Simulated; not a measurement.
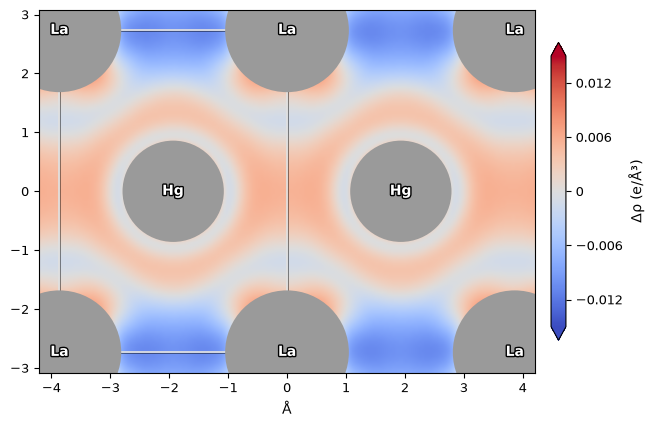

LaHg: difference of two self-consistent densities at the same geometry, ρ(r2SCAN) − ρ(PBE), on the (011) plane of the conventional cell. Grey discs cover the cores, where the PAW densities can't be compared. Cores are masked to 1.0 Å (La) and 0.9 Å (Hg).

Space group Pm-3m. Spin-orbit coupling, left out here, splits and shifts the levels of such heavy elements, by tenths of an eV up to several eV.

Both runs: unnamed code, scalar-relativistic, plane waves and PAW, same cutoff, k-points and PAW files (made with PBE).

```
La Hg
1.0
     3.86400    0.00000    0.00000
     0.00000    3.86400    0.00000
     0.00000    0.00000    3.86400
La Hg
1 1
Direct
  0.50000 0.50000 0.50000
  0.00000 0.00000 0.00000
```

### How does the change of level move the electrons?

Against PBE, and outside the masked cores, the largest gain, 0.006 e/Å³, lies 1.6 Å from a mercury nucleus, and the largest loss, 0.011 e/Å³, lies 1.4 Å from a lanthanum nucleus.
- Bader charges are La +1.18 and Hg −1.18 e with PBE and La +1.34 and Hg −1.34 e with r2SCAN. Among metals such charges hang on how the charge between the atoms is shared out.
- At this volume the pressure is 2 GPa with PBE and 2 GPa with r2SCAN.

Cost: of two timed runs behind this (inputs of 2 atoms), the shorter took 14 s of wall time and the longer 18 s, on one thread of Arm Neoverse V1. Launch command: `dft run input.yaml --threads 1 --pin off --max-ram 2560MiB --backend cpu --events-out ev --progress --plain --runs-dir out`. The hosts were shared, so the times are rough. The program was a development build.
